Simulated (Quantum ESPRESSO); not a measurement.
**InAs: 7 runs along one coordinate**

System: InAs (2 atoms in the cell).
Method: Kohn-Sham DFT of a periodic cell, PBE, SSSP 1.3 efficiency PBE, no spin polarisation (Quantum ESPRESSO 7.5).

The 7 runs differ only in the geometry, by an even scaling of the cell at fixed fractional positions. The structure derives from a Materials Project entry.

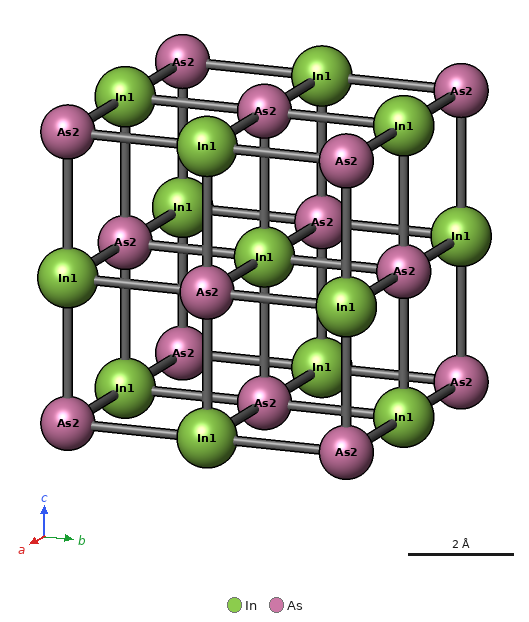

Figure 1. The structure of run 4 (ball-and-stick view of the cell 4 times as large as that of the calculation, set on its symmetry axes, seen slightly off an axis; atoms are numbered from 1 in the order of the input). An atom can appear more than once, as a periodic image.

**The input of run 4**
```
&CONTROL
  calculation = 'scf'
  prefix = 'pwscf'
  outdir = './tmp'
  pseudo_dir = './pseudo'
  tprnfor = .true.
  tstress = .true.
  disk_io = 'low'
/
&SYSTEM
  ibrav = 0
  nat = 2
  ntyp = 2
  ecutwfc = 55
  ecutrho = 440
  nbnd = 15
  occupations = 'smearing'
  smearing = 'fd'
  degauss = 0.00367493
/
&ELECTRONS
  conv_thr = 4d-10
  electron_maxstep = 120
  mixing_beta = 0.5
/
ATOMIC_SPECIES
In   114.8180 In.pbe-dn-rrkjus_psl.0.2.2.UPF
As    74.9216 As.pbe-n-rrkjus_psl.0.2.UPF
CELL_PARAMETERS angstrom
   0.0000000000    2.8773040000    2.8773040000
   2.8773040000    0.0000000000    2.8773040000
   2.8773040000    2.8773040000    0.0000000000
ATOMIC_POSITIONS crystal
In     0.5000000000    0.5000000000    0.5000000000
As     0.0000000000    0.0000000000    0.0000000000
K_POINTS automatic
8 8 8 0 0 0
```

**File pp_density.in of run 4**
```
&INPUTPP
  prefix = 'pwscf'
  outdir = './tmp'
  filplot = 'density.dat'
  plot_num = 0
/
&PLOT
  nfile = 1
  filepp(1) = 'density.dat'
  iflag = 3
  output_format = 6
  fileout = 'density.cube'
/
```

**File pp_potential.in of run 4**
```
&INPUTPP
  prefix = 'pwscf'
  outdir = './tmp'
  filplot = 'potential.dat'
  plot_num = 11
/
&PLOT
  nfile = 1
  filepp(1) = 'potential.dat'
  iflag = 3
  output_format = 6
  fileout = 'potential.cube'
/
```

Command:
```bash
OMP_NUM_THREADS=1 pw.x -in pw.in > pw.out
OMP_NUM_THREADS=1 pp.x -in pp_density.in > pp_density.out
OMP_NUM_THREADS=1 pp.x -in pp_potential.in > pp_potential.out
```

Run 5 has the same physical settings and fractional positions; its lattice vectors (Å) are:
```
   0.000000    2.896360    2.896360
   2.896360    0.000000    2.896360
   2.896360    2.896360    0.000000
```

**Results, with one run withheld**

| run | volume per atom (Å³) | free energy per atom, from the lowest run given (meV) | pressure (GPa) |
| --- | --- | --- | --- |
| 1 | 22.392 | 18.70 | 4.38 |
| 2 | 22.868 | 8.02 | 2.74 |
| 3 | 23.344 | 1.97 | 1.28 |
| 4 | 23.821 | 0.00 | −0.02 |
| 5 | 24.297 | ? | ? |
| 6 | 24.774 | 6.59 | −2.19 |
| 7 | 25.250 | 14.37 | −3.10 |

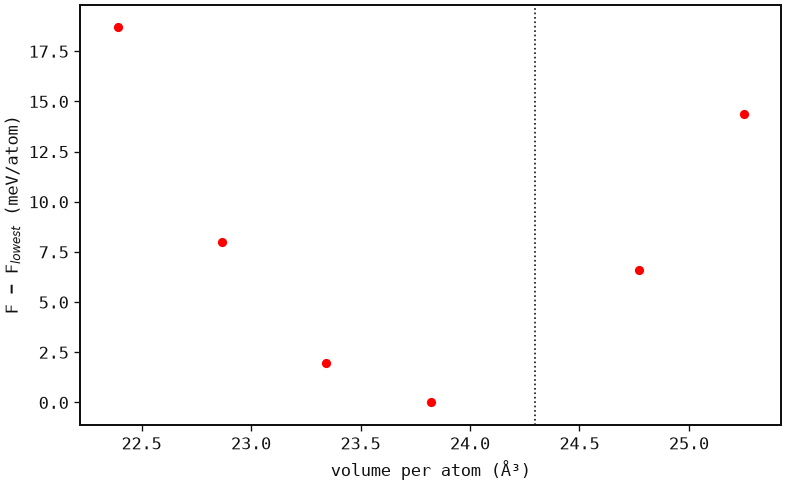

Figure 2. Free energy per atom of the runs given; the dotted line marks run 5.

Estimate the energy of run 5 from the others.

A cubic polynomial in V^(−2/3) (the Birch–Murnaghan form), fitted to the 6 runs given, misses them by at most 0.01 meV per atom. With x = V^(−2/3) − 0.12118 Å⁻², it reads F = 0.12329 + 592.25 x + 7.038e+05 x² + 2.738e+06 x³ (meV per atom). At run 5 it gives 1.68 meV per atom, and the run itself gives 1.68. The slope of the fit gives a pressure −dF/dV of −1.13 GPa there, and the run prints −1.17 GPa. The fit has its minimum at 23.830 Å³ per atom, where V d²F/dV² gives 61 GPa: the bulk modulus at this level, since symmetry fixes the shape and the positions.

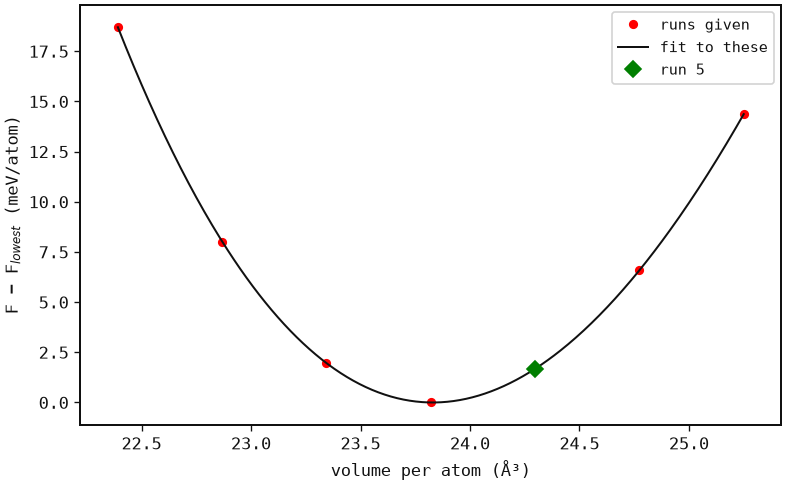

Figure 3. The fit and the withheld run.

**Some lines of the output (run 5)**
```
[...]
     number of k points=    29  Fermi-Dirac smearing, width (Ry)=  0.0037
     total energy              =    -163.03211026 Ry
     total energy              =    -163.04644443 Ry
     total energy              =    -163.04756817 Ry
     total energy              =    -163.04769483 Ry
     total energy              =    -163.04771444 Ry
     total energy              =    -163.04771594 Ry
     total energy              =    -163.04771596 Ry
     total energy              =    -163.04771599 Ry
     the Fermi energy is     8.0273 ev
!    total energy              =    -163.04771599 Ry
     The total energy is F=E-TS. E is the sum of the following terms:
     Computing stress (Cartesian axis) and pressure
          total   stress  (Ry/bohr**3)                   (kbar)     P=      -11.68
```

Run times: 7 timed runs behind this (PBE single point; inputs of 2 atoms) needed 21 to 36 s of wall time each (median 27 s), on one thread of AMD EPYC 7R13 (Zen 3). The hosts were shared, so the times are rough.
